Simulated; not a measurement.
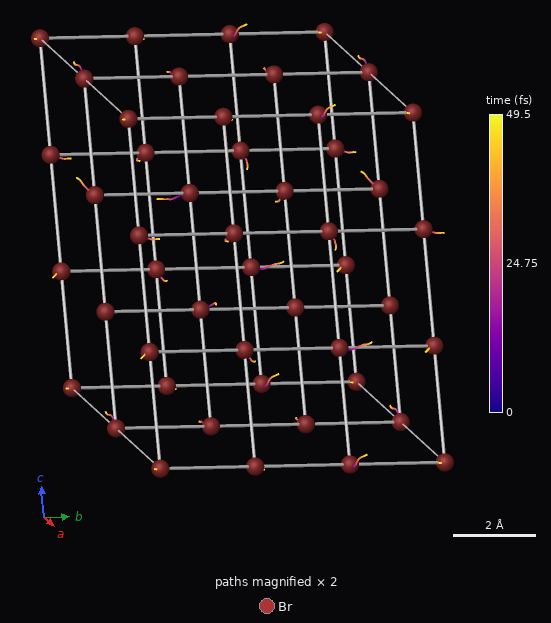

A Born-Oppenheimer molecular dynamics run of an 18-atom cell of Br (set up in I4/mmm), 50 fs long. Lines trace each atom's path, coloured by time; spheres stand at the starting positions. The excursions are magnified 2 times. Seen slightly off an axis in the simulation cell.

Computed with an electronic-structure code, DFT PBEsol, scalar-relativistic, plane waves, PAW. Settings: plane-wave cutoff 420 eV; k-point mesh 2 × 2 × 2; Fermi-Dirac smearing 0.103 eV; volume 1.04 times that of the reference cell; Langevin thermostat (NVT); set temperature 1200 K; time step 1.5 fs; friction 0.02 per fs.

Q: What do the traces tell about the motion?

A: Root-mean-square distances from the starting positions over the second half, with the common drift of all atoms taken out: Br 0.19 Å. The run lasts only 50 fs, too short to tell vibration from diffusion.

The PBEsol dynamics run behind this (18 atoms in its input) took 2.4 min (wall time) on 4 threads of Arm Neoverse V1. The host was shared, so the time is rough. The program was a development build.
